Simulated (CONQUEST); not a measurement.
Geometry relaxation of TiH

TiH (4 atoms in the cell), computed with Kohn-Sham DFT of a periodic cell, LDA, PseudoDojo NC LDA, no spin polarisation (CONQUEST 1.3).

The structure derives from a Materials Project entry.

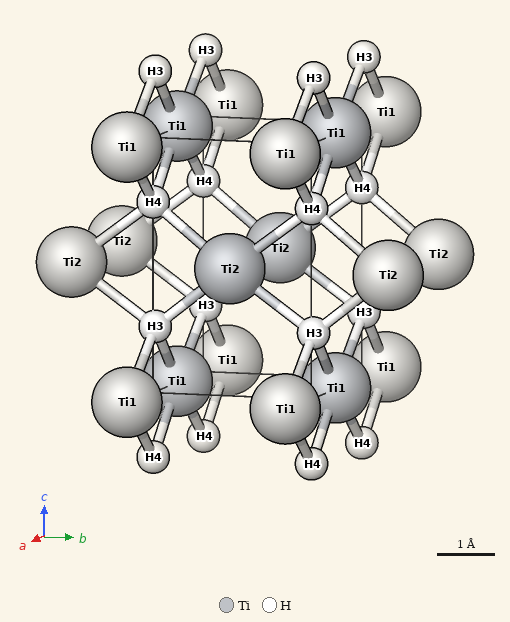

Figure 1. The starting structure (ball-and-stick view of the cell of the calculation, seen slightly off an axis; neighbours outside the cell are drawn fainter; atoms are numbered from 1 in the order of the input). Near neighbours in the crystal (not all of them lie inside the picture): Ti has 4 H at 1.76 to 1.91 Å; H has 4 Ti at 1.76 to 1.91 Å.

**Summary**

| quantity | value |
| --- | --- |
| outcome | converged |
| space group (tolerance 0.01 Å) | P1 (1) → P4₂/mmc (131) |
| electrons treated | 26 |
| free energy | −3262.0420 eV |
| Fermi energy | −8.010 eV |
| gap on the k-point mesh | none (metallic) |
| pressure | 0.03 GPa |
| final volume | 38.58 Å³ |
| largest force (length of the vector) at the end | 0.017 eV/Å |
| final cell | a = 2.919 Å, b = 2.921 Å, c = 4.523 Å, α = 90.00°, β = 90.00°, γ = 90.00° |
| hardware | 1 thread of Intel Xeon (Granite Rapids), 16 GiB of memory available, shared host |
| wall time | 5.7 min |
| peak memory | 0.5 GiB |

**Remarks**

Settings noted for this run: SC.AbsResidual set to T. Further notes kept with the run: safemin_full:: Electronic structure dE is similar to atom movement dE; increase tolerance 0.000000602183 0.000000861067. Points of doubt noted for this run: small atomic basis.

**The input**
```
IO.Title TiH
IO.Coordinates coords.dat
IO.FractionalAtomicCoords F
IO.Iprint 2
IO.Iprint_init 1
General.NumberOfSpecies 2
General.PseudopotentialType hamann
AtomMove.TypeOfRun cg
Grid.GridCutoff 100
DM.SolutionMethod diagon
Diag.MPMesh T
Diag.GammaCentred T
Diag.MPMeshX 5
Diag.MPMeshY 5
Diag.MPMeshZ 4
Diag.kT 0.00734986
minE.SCTolerance 1e-6
Diag.SmearingType 1
Diag.MPOrder 1
SC.MaxIters 100
IO.AtomChargeOutput T
SC.AbsResidual T
AtomMove.NumSteps 25
AtomMove.WriteExtXYZ T
AtomMove.OutputFreq 1
AtomMove.WriteXSF F
AtomMove.MaxForceTol 5e-4
AtomMove.OptCell T
AtomMove.OptCellMethod 3
AtomMove.StressTolerance 0.2
AtomMove.CGLineMin safe
%block ChemicalSpeciesLabel
1 47.880 Ti
2 1.010 H
%endblock
```

Launch command:
```bash
Conquest
```

**Log**
```
Simulation cell dimensions:     5.5700 a0 x     5.5700 a0 x     8.6325 a0

      Atomic coordinates (a0)
         Atom         X         Y         Z  Species
            1    2.8067    5.5433    0.0316        1
            2    5.5657    2.7017    4.3012        1
            3    0.0104    0.0823    2.2453        2
            4    0.0382    0.0191    6.4573        2

         Monkhorst-Pack mesh:   5 x   5 x   4 gamma-centred
        This calculation includes non-local pseudopotentials,
         with a maximum core radius of      8.12936695

    Job title: TiH
    Job to be run: Combined CG atomic and cell relaxation

    Ground state search:
      Support functions represented with PAO basis
      1:1 PAO to SF mapping
      Non-spin-polarised electrons
      Solving for the K matrix using diagonalisation
      Using order  1 Methfessel-Paxton smearing

    Integration grid size:     32 x   32 x   40

    Integration grid spacing:  0.174 a0 x 0.174 a0 x 0.216 a0

    Number of species:  2
    --------------------------------------------------------
    |   #  mass (au)  Charge (e)  SF Rad (a0)  NSF  Label  |
    --------------------------------------------------------
    |   1     47.880      12.000        8.417   13  Ti     |
    |   2      1.010       1.000        7.122    4  H      |
    --------------------------------------------------------
          SCF tolerance:                 0.00000100
          SCF iterations:               100

    LibXC version:  6. 2. 2
    Using the LDA functional Slater exchange
    Using the LDA functional Perdew & Wang

           radial cut-off to be used is taken to be max PAO cut-off radius for this species:    8.129367

           greatest ang. mom. for making density from PAOs:  2

           radial cut-off to be used is taken to be max PAO cut-off radius for this species:    6.727264

           greatest ang. mom. for making density from PAOs:  1
    Minimum blocs/proc is      640. Maximum blocs/proc is      640
    set_atom_dens: In set_atomic_density, electrons :      26.000000000000
 matrix_size & matrix_size_padH =           34          34

    Screened ion int: energy:     -91.641669209238 Ha

    full_cg_run: starting relaxation with safemin line minimisation
    full_cg_run: tolerance:   0.0005Ha/a0 maximum steps:   25
      PulayMixSC: Starting Pulay mixing, A_up =  0.500 A_dn =  0.500
      PulayMixSC: Spin non-polarised calculation.
          Harris-Foulkes Energy            :      -119.914127410015340 Ha
          Free Energy (E-TS)               :      -119.913960135916213 Ha
      PulayMixSC: Pulay iteration     1 residual:              0.16739E+01
          Harris-Foulkes Energy            :      -119.879821369597153 Ha
          Free Energy (E-TS)               :      -119.879604397856824 Ha
      PulayMixSC: Pulay iteration     2 residual:              0.32187E-01
          Harris-Foulkes Energy            :      -119.941969580518261 Ha
          Free Energy (E-TS)               :      -119.941826844056393 Ha
      PulayMixSC: Pulay iteration     3 residual:              0.12292E+00
          Harris-Foulkes Energy            :      -119.876287574997875 Ha
          Free Energy (E-TS)               :      -119.875969314573666 Ha
      PulayMixSC: Pulay iteration     4 residual:              0.88964E-02
          Harris-Foulkes Energy            :      -119.876059730691537 Ha
          Free Energy (E-TS)               :      -119.875740619914865 Ha
      PulayMixSC: Pulay iteration     5 residual:              0.21320E-02
          Harris-Foulkes Energy            :      -119.876050699622255 Ha
          Free Energy (E-TS)               :      -119.875734914469163 Ha
      PulayMixSC: Pulay iteration     6 residual:              0.40266E-03
          Harris-Foulkes Energy            :      -119.876050035153881 Ha
          Free Energy (E-TS)               :      -119.875734163986010 Ha
      PulayMixSC: Pulay iteration     7 residual:              0.12794E-03
          Harris-Foulkes Energy            :      -119.876049937684073 Ha
          Free Energy (E-TS)               :      -119.875733888835754 Ha
      PulayMixSC: Pulay iteration     8 residual:              0.26923E-04
          Harris-Foulkes Energy            :      -119.876050235336507 Ha
          Free Energy (E-TS)               :      -119.875734156323901 Ha
      PulayMixSC: Pulay iteration     9 residual:              0.13662E-04
          Harris-Foulkes Energy            :      -119.876050928901662 Ha
          Free Energy (E-TS)               :      -119.875734815479930 Ha
      PulayMixSC: Pulay iteration    10 residual:              0.19510E-04
          Harris-Foulkes Energy            :      -119.876050931116950 Ha
          Free Energy (E-TS)               :      -119.875734845718455 Ha
[... 131 further cycles ...]
      PulayMixSC: Pulay iteration     5 residual:              0.52115E-05
          Harris-Foulkes Energy            :      -119.878143845310490 Ha
          Free Energy (E-TS)               :      -119.877830172311718 Ha
      PulayMixSC: Pulay iteration     6 residual:              0.12200E-05
          Harris-Foulkes Energy            :      -119.878143756120053 Ha
          Free Energy (E-TS)               :      -119.877830083343724 Ha
      PulayMixSC: Pulay iteration     7 residual:              0.34723E-06
      PulayMixSC: Reached SCF tolerance of  0.34723E-06 after      7 iterations
      | Number of electrons      =        26.000022
      | GS Energy with kT -> 0   =      -119.877934640935834 Ha
      | Free Energy as E-TS      =      -119.877830083343724 Ha
      |* Harris-Foulkes energy   =      -119.878143756120053 Ha
      |* DFT total energy        =      -119.878143756116302 Ha
      get_E_and_F: Change in energy during last step of electronic optimisation:  0.89190E-07

      safemin_full: Interpolating minimum

      PulayMixSC: Starting Pulay mixing, A_up =  0.500 A_dn =  0.500
      PulayMixSC: Spin non-polarised calculation.
          Harris-Foulkes Energy            :      -119.878146645044609 Ha
          Free Energy (E-TS)               :      -119.877832731146171 Ha
      PulayMixSC: Pulay iteration     1 residual:              0.60271E-02
          Harris-Foulkes Energy            :      -119.878147219081413 Ha
          Free Energy (E-TS)               :      -119.877833928075319 Ha
      PulayMixSC: Pulay iteration     2 residual:              0.74134E-03
          Harris-Foulkes Energy            :      -119.878145986974687 Ha
          Free Energy (E-TS)               :      -119.877832330570953 Ha
      PulayMixSC: Pulay iteration     3 residual:              0.58110E-04
          Harris-Foulkes Energy            :      -119.878145836838442 Ha
          Free Energy (E-TS)               :      -119.877832202649174 Ha
      PulayMixSC: Pulay iteration     4 residual:              0.16761E-04
          Harris-Foulkes Energy            :      -119.878146053979776 Ha
          Free Energy (E-TS)               :      -119.877832410164828 Ha
      PulayMixSC: Pulay iteration     5 residual:              0.46346E-05
          Harris-Foulkes Energy            :      -119.878145772618183 Ha
          Free Energy (E-TS)               :      -119.877832130251690 Ha
      PulayMixSC: Pulay iteration     6 residual:              0.11073E-05
          Harris-Foulkes Energy            :      -119.878145508403435 Ha
          Free Energy (E-TS)               :      -119.877831867249313 Ha
      PulayMixSC: Pulay iteration     7 residual:              0.30660E-06
      PulayMixSC: Reached SCF tolerance of  0.30660E-06 after      7 iterations
      | Number of electrons      =        26.000022
      | GS Energy with kT -> 0   =      -119.877936414300677 Ha
      | Free Energy as E-TS      =      -119.877831867249313 Ha
      |* Harris-Foulkes energy   =      -119.878145508403435 Ha
      |* DFT total energy        =      -119.878145508400820 Ha

      force: Forces on atoms (Ha/a0)
      force:  Atom   X              Y              Z
      force:     1  -0.0000428160   0.0001076358   0.0001515895
      force:     2   0.0000799982   0.0001521380   0.0000875260
      force:     3  -0.0000761033  -0.0001062180  -0.0000886542
      force:     4  -0.0000288181  -0.0001677234  -0.0002905025

      force: Maximum force :        0.00029050(Ha/a0) on atom         4 in z direction
      force: Force Residual:        0.00023016 Ha/a0
      force: Total stress:         -0.11653452     0.05263650    -0.02268581 GPa
      force: Average pressure:      0.02886128 GPa

      get_E_and_F: Change in energy during last step of electronic optimisation:  0.26421E-06

      safemin_full: exit after    3 iterations with enthalpy     -119.8781455084 Ha

      Simulation cell dimensions:     5.5167 a0 x     5.5208 a0 x     8.5473 a0

      Atomic coordinates (a0)
         Atom         X         Y         Z  Species
            1    2.7748    5.5157    0.0156        1
            2    0.0141    2.7575    4.2908        1
            3    0.0169    5.5192    2.1559        2
            4    0.0161    5.5202    6.4299        2

    GeomOpt - Iter:    5 MaxF:   0.00029050 Ha/a0 H:    -119.87814551 Ha MaxS:   0.11653452 GPa/
    Force Residual:              0.00023016 Ha/a0
    Maximum force:               0.00029050 Ha/a0
    Force tolerance:             0.00050000 Ha/a0
    Maximum stress:              0.11653452 GPa
    Stress tolerance:            0.20000000 GPa
    Change in stress:            0.06495535 GPa
    Enthalpy change:            -0.00000242 Ha
    Enthalpy tolerance:          0.00001000 Ha

    GeomOpt converged in    5 iterations
    full_cg_run: Maximum stress below threshold:            0.11653452 GPa
    full_cg_run: Maximum force below threshold:             0.00029050 Ha/a0

    BIBLIOGRAPHY: Please consider citing the following references in the conquest.bib file

    CONQUEST:         Bowler2002pt, Miyazaki2004, Nakata2020
    Basis:            Bowler2019
    DM:               Bowler:2006xr
    Pseudopotentials: Hamann2013, Bowler2019
    Cell optimisation:Pfrommer1997
    XC references from LibXC:
      P. A. M. Dirac.,  Math. Proc. Cambridge Philos. Soc. 26, 376 (1930)

    Warnings written to file Conquest_warnings; please check
```

**Trajectory as extended XYZ (Å, eV, eV/Å), 6 frames, from step=0 to step=5**
```
4
Lattice="2.9475 0.0000 0.0000 0.0000 2.9475 0.0000 0.0000 0.0000 4.5681" Properties=species:S:1:pos:R:3:forces:R:3 step=0 energy=-3261.99350
Ti    1.4853    2.9334    0.0167   -0.0060   0.0251   0.0018
Ti    2.9452    1.4297    2.2761    0.0471   0.8558   0.2525
H     0.0055    0.0436    1.1882    0.0235  -0.6095  -0.4032
H     0.0202    0.0101    3.4171   -0.0600  -0.2830   0.1468
4
Lattice="2.9252 0.0000 0.0000 0.0000 2.9391 0.0000 0.0000 0.0000 4.5428" Properties=species:S:1:pos:R:3:forces:R:3 step=1 energy=-3262.04306
Ti    1.4737    2.9263    0.0168   -0.0161   0.0514  -0.1001
Ti    0.0002    1.4696    2.2946    0.0380   0.0078  -0.1487
H     0.0067    0.0121    1.1318    0.0212  -0.0771   0.1920
H     0.0170    2.9346    3.4162   -0.0477   0.0214   0.0380
4
Lattice="2.9190 0.0000 0.0000 0.0000 2.9279 0.0000 0.0000 0.0000 4.5284" Properties=species:S:1:pos:R:3:forces:R:3 step=2 energy=-3262.04905
Ti    1.4698    2.9177    0.0059   -0.0084   0.0443   0.0502
Ti    0.0022    1.4693    2.2745    0.0287  -0.0887   0.0106
H     0.0077    0.0050    1.1437    0.0097  -0.0134  -0.0039
H     0.0144    2.9228    3.4115   -0.0370   0.0523  -0.0683
4
Lattice="2.9176 0.0000 0.0000 0.0000 2.9213 0.0000 0.0000 0.0000 4.5218" Properties=species:S:1:pos:R:3:forces:R:3 step=3 energy=-3262.05022
Ti    1.4685    2.9141    0.0107   -0.0056   0.0272  -0.0067
Ti    0.0042    1.4619    2.2702    0.0194  -0.0245   0.0075
H     0.0085    0.0029    1.1445    0.0035  -0.0187  -0.0236
H     0.0118    2.9191    3.3984   -0.0196   0.0165   0.0172
4
Lattice="2.9180 0.0000 0.0000 0.0000 2.9213 0.0000 0.0000 0.0000 4.5220" Properties=species:S:1:pos:R:3:forces:R:3 step=4 energy=-3262.05045
Ti    1.4681    2.9168    0.0103   -0.0039   0.0123  -0.0123
Ti    0.0061    1.4592    2.2716    0.0104   0.0132  -0.0123
H     0.0089    0.0010    1.1405   -0.0018  -0.0178   0.0101
H     0.0098    2.9209    3.4003   -0.0082  -0.0088   0.0057
4
Lattice="2.9193 0.0000 0.0000 0.0000 2.9215 0.0000 0.0000 0.0000 4.5230" Properties=species:S:1:pos:R:3:forces:R:3 step=5 energy=-3262.05052
Ti    1.4684    2.9188    0.0082   -0.0022   0.0055   0.0078
Ti    0.0075    1.4592    2.2706    0.0041   0.0078   0.0045
H     0.0090    2.9206    1.1409   -0.0039  -0.0055  -0.0046
H     0.0085    2.9212    3.4025   -0.0015  -0.0086  -0.0149
```

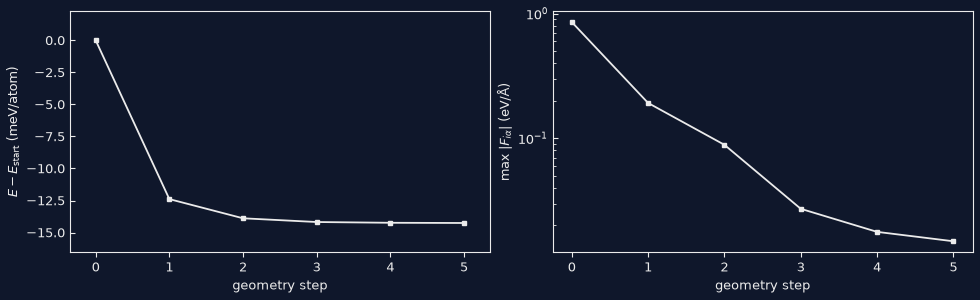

Figure 2. Progress of the relaxation, step by step (steps are counted from 0).

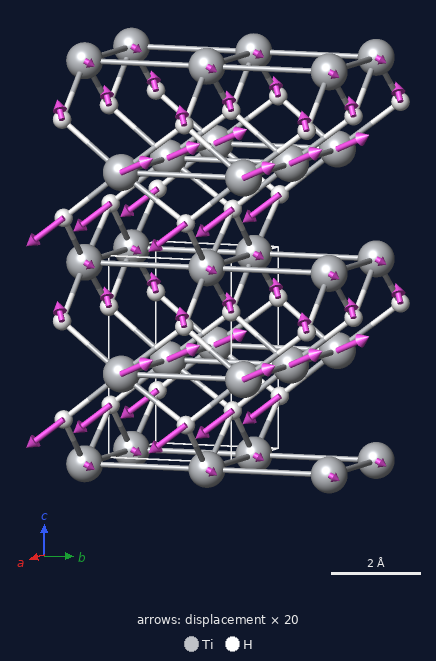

Figure 3. The starting structure with the displacements (without the part carried along by the change of the cell) as pink arrows, magnified 20 times (ball-and-stick view of the cell of the calculation, repeated 2 × 2 × 2, seen slightly off an axis). The largest move relative to the cell is that of H3, 0.055 Å. By element the largest moves are H 0.055 Å, Ti 0.047 Å. Cell: a 2.947 → 2.919 Å (−1.0 %), b 2.947 → 2.921 Å (−0.9 %), c 4.568 → 4.523 Å (−1.0 %). Volume −2.8 %. Among the contacts that change: Ti2–H3 1.762 → 1.846 Å, Ti2–H4 1.907 → 1.849 Å, Ti1–H3 1.888 → 1.847 Å, Ti1–H4 1.874 → 1.845 Å. Among the angles that change: Ti1–H3–Ti2 109.2° → 111.9°, Ti2–H3–Ti2 107.0° → 104.6°. The space group (tolerance 0.01 Å) goes from P1 (No. 1) to P4_2/mmc (No. 131). After 5 geometry steps the energy has fallen by 14.3 meV per atom. Largest force component: 0.86 eV/Å at the start, 0.015 eV/Å at the end. (Atoms are counted from 1 in the order of the input.)
